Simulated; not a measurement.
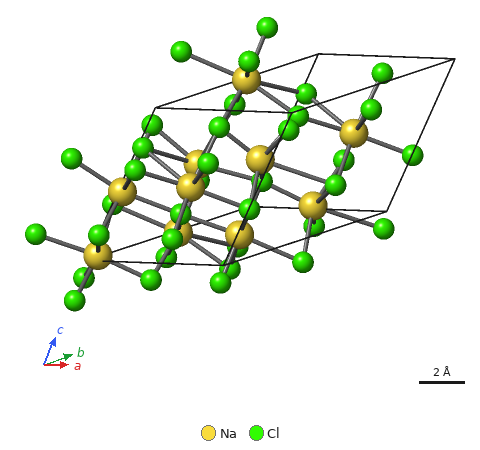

Starting frame of a dynamics run of NaCl with an interstitial Cl (17 atoms in the cell). It starts from the last geometry of an earlier run, with fresh velocities. Style: ball-and-stick. Shown: the reduced simulation cell, from a free direction. Bonds to atoms that aren't drawn are left out. Lengths and directions refer to the drawn axes.

Level of theory: DFT PBE, scalar-relativistic, plane waves, PAW.

Input file:
```yaml
accuracy: low
crystal:
  lattice:
    - [0.0, 5.685, 5.685]
    - [5.685, 0.0, 5.685]
    - [5.685, 5.685, 0.0]
  atoms:
    - { symbol: Na, position: [0.02099075, 0.04148887, 0.01961382] }
    - { symbol: Cl, position: [0.27646127, 0.24967973, 0.22434833] }
    - { symbol: Na, position: [0.0215674, 0.01226585, 0.44599623] }
    - { symbol: Cl, position: [0.27028042, 0.25374328, 0.79138155] }
    - { symbol: Na, position: [0.03786687, 0.52863061, -0.00152144] }
    - { symbol: Cl, position: [0.25443577, 0.75028595, 0.26224351] }
    - { symbol: Na, position: [0.0071097, 0.48341913, 0.46028051] }
    - { symbol: Cl, position: [0.37966302, 0.67666258, 0.71772277] }
    - { symbol: Na, position: [0.48153153, -0.02968074, 0.03022012] }
    - { symbol: Cl, position: [0.73922051, 0.26620477, 0.26537967] }
    - { symbol: Na, position: [0.50567379, 0.00537405, 0.49452726] }
    - { symbol: Cl, position: [0.68765734, 0.34610494, 0.75384316] }
    - { symbol: Na, position: [0.52754369, 0.488384, 0.01316407] }
    - { symbol: Cl, position: [0.78199544, 0.7653043, 0.24809204] }
    - { symbol: Na, position: [0.45672642, 0.46595379, 0.51099646] }
    - { symbol: Cl, position: [0.78968623, 0.77134319, 0.74144224] }
    - { symbol: Cl, position: [0.021936, 0.01843789, 0.73210892], spin: 1.0 }
magnetization:
  spin_polarized: true
basis:
  ecutwfc: 420.0
kpoints:
  mp_grid: { grid: [2, 2, 2] }
hamiltonian:
  xc: pbe
scf:
  occupations: { method: fermi_dirac, width: 0.02 }
  lower_state_search: "off"
md:
  timestep: 2
  n_steps: 30
  ensemble: nve
  temperature: 1260.0
  initial_velocities: maxwell_boltzmann
  seed: 121450
```

Command:
```bash
dft run input.yaml --threads 2 --pin off --max-ram 5120MiB --backend cpu --events-out ev --progress --plain --runs-dir out
```

Q: What does the trajectory do?

A: The mean temperature in the second half is 1038 K (standard deviation 21 K). The potential energy in the second half lies on average 27.0 meV per atom above the first frame. Root-mean-square distances from the starting positions over the second half, with the common drift of all atoms taken out: Na 0.53 Å, Cl 0.30 Å. The run lasts only 60 fs, too short to tell vibration from diffusion.

Along the run (each row but the first and the last is the mean over the interval that it begins):

```
time (fs)  potential energy (meV/atom)  T (K)
      0.0                          0.0   1260
      6.0                          1.9   1244
     12.0                          5.8   1212
     18.0                         12.2   1159
     24.0                         19.6   1099
     30.0                         24.9   1055
     36.0                         26.5   1042
     42.0                         25.6   1049
     48.0                         25.8   1048
     54.0                         29.6   1017
     60.0                         34.1    979
```

The paths of the atoms:

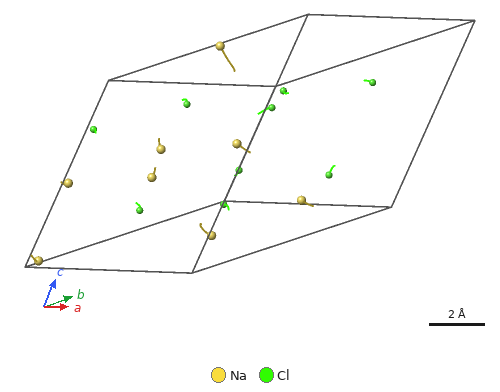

Limits of the set-up: the k-point mesh may be coarse for a cell with partly filled bands; the program's low-accuracy preset was used; the periodic images lie only 8.0 Å apart, so the values are limited by the cell's size.

Timing: the PBE dynamics run behind this (17 atoms in its input) took 13 min of wall time on 2 threads of AMD EPYC 7571. The host was shared, so the time is rough. The program was a development build.
